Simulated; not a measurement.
System: CdS, space group P6_3mc (No. 186).

Input of the run:
```
crystal:
  lattice:
    - [4.15, 0.0, 0.0]
    - [-2.075, 3.5940054257, 0.0]
    - [0.0, 0.0, 6.737]
  atoms:
    - { symbol: Cd, position: [0.6666666667, 0.3333333333, 0.5] }
    - { symbol: Cd, position: [0.3333333333, 0.6666666667, 0.0] }
    - { symbol: S, position: [0.6666666667, 0.3333333333, 0.875] }
    - { symbol: S, position: [0.3333333333, 0.6666666667, 0.375] }
hamiltonian:
  xc: pbe
  pseudopotentials: { kind: paw }
kpoints:
  mp_grid: { grid: [5, 5, 3] }
scf:
  occupations: { method: fixed }
output:
  forces: true
  stress: true
elastic:
  mode: relaxed_ion
  stencil: two_point
```

Run as:
```bash
dft run input.yaml --threads 2 --pin off --max-ram 5632MiB --backend cpu --events-out ev --progress --plain --runs-dir out
```

How it was computed, with an electronic-structure code: plane-wave DFT, no spin polarisation; elastic constants in Voigt order on the axes of the given cell. Level: PBE.

k mesh 5×5×3; occupations fixed; potentials built-in PAW; wave cutoff 420 eV; density cutoff 1680 eV; program settings xc grid level 2, xc grid task forces.

Predict the Young's modulus as a function of direction in the xy, xz and yz planes.

Over all directions E runs from 40 to 61 GPa, a ratio of 1.54. E is 46 GPa along x, 46 GPa along y and 61 GPa along z, and 40 GPa along the body diagonal x + y + z. The Hill averages are K = 63 GPa and G = 16 GPa; K/G = 3.91.

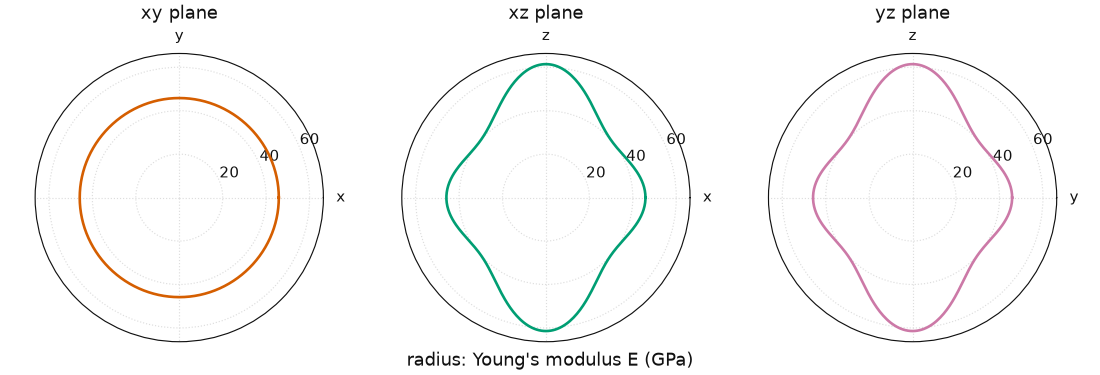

Time and hardware: the PBE elastic-constant run behind this (4 atoms in its input) took 2 min on 2 threads of Intel Xeon at 2.5 GHz (Skylake/Cascade Lake), with a peak memory of 0.41 GiB. The host was shared, so the time is rough. The program was a development build.
